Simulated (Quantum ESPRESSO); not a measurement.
**Energy of Ag2O along an even scaling of the cell**

System: Ag2O (Pn-3m, 6 atoms in the cell).
Method: Kohn-Sham DFT of a periodic cell, PBE, SSSP 1.3 efficiency PBE, no spin polarisation (Quantum ESPRESSO 7.5).

The 7 runs differ only in the geometry, by an even scaling of the cell at fixed fractional positions. The structure derives from an entry of the Crystallography Open Database.

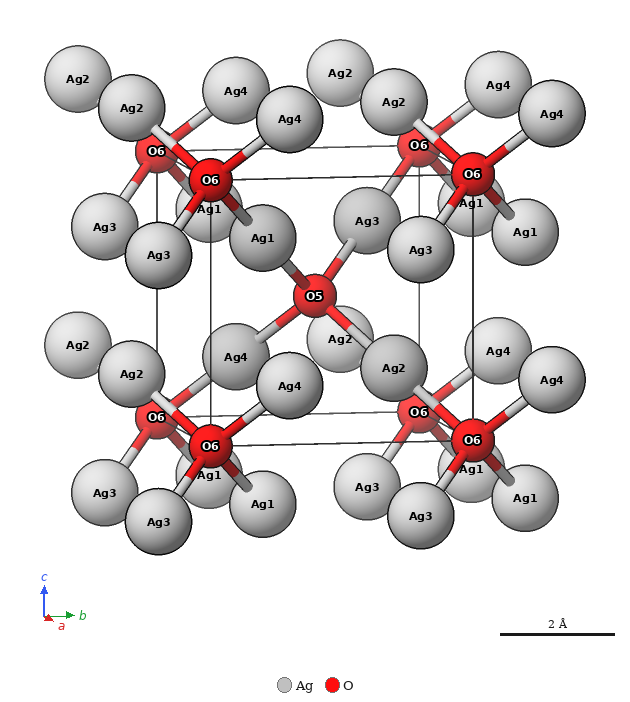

Figure 1. The structure of run 4 (ball-and-stick view of the cell of the calculation, seen slightly off an axis; neighbours outside the cell are drawn fainter; atoms are numbered from 1 in the order of the input).

**Input of run 4**
```
&CONTROL
  calculation = 'scf'
  prefix = 'pwscf'
  outdir = './tmp'
  pseudo_dir = './pseudo'
  tstress = .true.
  disk_io = 'nowf'
/
&SYSTEM
  ibrav = 0
  nat = 6
  ntyp = 2
  ecutwfc = 60
  ecutrho = 440
  nbnd = 57
  occupations = 'smearing'
  smearing = 'fd'
  degauss = 0.00367493
/
&ELECTRONS
  conv_thr = 1.2d-09
  electron_maxstep = 120
  mixing_beta = 0.5
/
ATOMIC_SPECIES
Ag   107.8682 Ag_ONCV_PBE-1.0.oncvpsp.upf
O     15.9990 O.pbe-n-kjpaw_psl.0.1.UPF
CELL_PARAMETERS angstrom
   4.7180000000    0.0000000000    0.0000000000
   0.0000000000    4.7180000000    0.0000000000
   0.0000000000    0.0000000000    4.7180000000
ATOMIC_POSITIONS crystal
Ag     0.7500000000    0.2500000000    0.7500000000
Ag     0.7500000000    0.7500000000    0.2500000000
Ag     0.2500000000    0.7500000000    0.7500000000
Ag     0.2500000000    0.2500000000    0.2500000000
O      0.5000000000    0.5000000000    0.5000000000
O      0.0000000000    0.0000000000    0.0000000000
K_POINTS automatic
6 6 6 0 0 0
```

Command:
```bash
OMP_NUM_THREADS=1 mpirun -n 2 pw.x -nk 2 -in pw.in > pw.out
```

Run 2 differs from it as follows:
```diff
-   4.7180000000    0.0000000000    0.0000000000
-   0.0000000000    4.7180000000    0.0000000000
-   0.0000000000    0.0000000000    4.7180000000
+   4.6542354267    0.0000000000    0.0000000000
+   0.0000000000    4.6542354267    0.0000000000
+   0.0000000000    0.0000000000    4.6542354267
```

**Results, with one run withheld**

| run | volume per atom (Å³) | free energy per atom, from the lowest run given (meV) | pressure (GPa) | gap on the mesh (eV) |
| --- | --- | --- | --- | --- |
| 1 | 16.453 | 72.57 | 11.94 | 0.11 |
| 2 | 16.803 | ? | ? | ? |
| 3 | 17.153 | 30.85 | 7.11 | 0.00 |
| 4 | 17.503 | 17.33 | 5.09 | 0.00 |
| 5 | 17.853 | 7.97 | 3.29 | 0.00 |
| 6 | 18.204 | 2.34 | 1.70 | 0.00 |
| 7 | 18.554 | 0.00 | 0.27 | 0.00 |

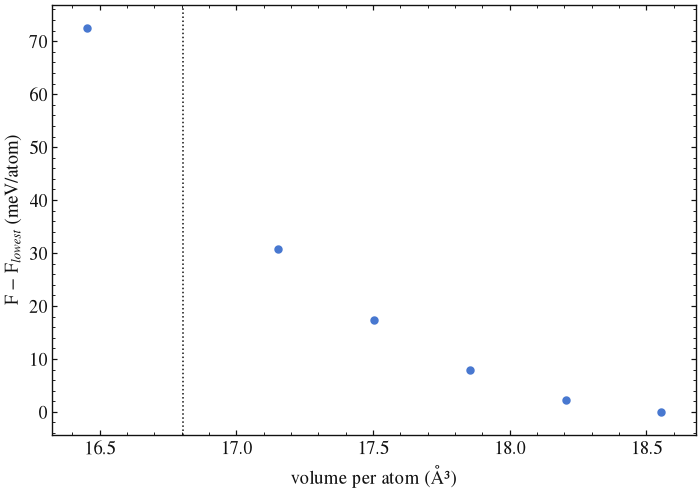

Figure 2. Free energy per atom of the runs given; the dotted line marks run 2.

What should run 2 give?

A cubic polynomial in V^(−2/3) (the Birch–Murnaghan form), fitted to the 6 runs given, misses them by at most 0.01 meV per atom. With x = V^(−2/3) − 0.14781 Å⁻², it reads F = 14.42 + 5228.9 x + 4.8148e+05 x² + 1.9708e+06 x³ (meV per atom). At run 2 it gives 49.07 meV per atom, and the run itself gives 49.08. The slope of the fit gives a pressure −dF/dV of 9.50 GPa there, and the run prints 9.38 GPa. The two needn't agree exactly: the fit is approximate, and the printed stress carries an error of its own. The fit has no minimum inside this range. The gap on the mesh lies between 0.00 eV (run 2) and 0.11 eV (run 1); run 2 has 0.00 eV. These are gaps of this functional on this mesh, which can miss the band edges; they aren't the measured gap.

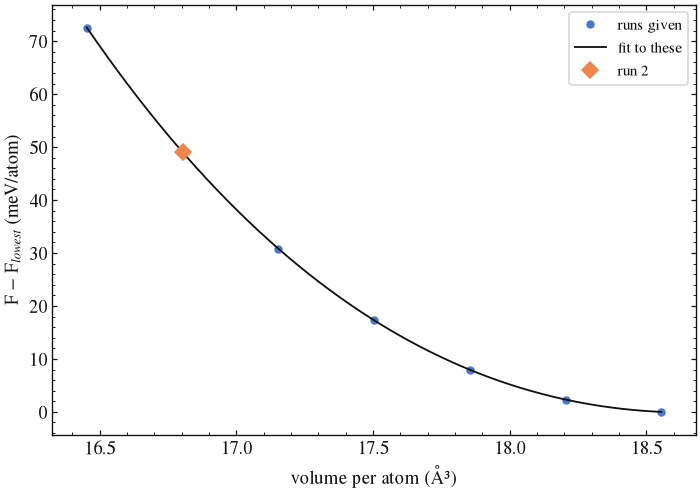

Figure 3. The fit and the withheld run.

**Some lines of the output (run 2)**
```
[...]
     total energy              =   -1232.08998957 Ry
     total energy              =   -1232.28050197 Ry
     total energy              =   -1232.37638900 Ry
     total energy              =   -1232.37885337 Ry
     total energy              =   -1232.37900848 Ry
     total energy              =   -1232.37903236 Ry
     total energy              =   -1232.37903375 Ry
     total energy              =   -1232.37903406 Ry
     total energy              =   -1232.37903408 Ry
     the Fermi energy is    12.2523 ev
!    total energy              =   -1232.37903408 Ry
     The total energy is F=E-TS. E is the sum of the following terms:
     Computing stress (Cartesian axis) and pressure
          total   stress  (Ry/bohr**3)                   (kbar)     P=       93.82
```

Timing: 7 timed runs behind this (PBE single point; inputs of 6 atoms) took 62 to 65 s of wall time each (median 63 s), on 2 MPI ranks of Arm Neoverse V2. The hosts were shared, so the times are rough.
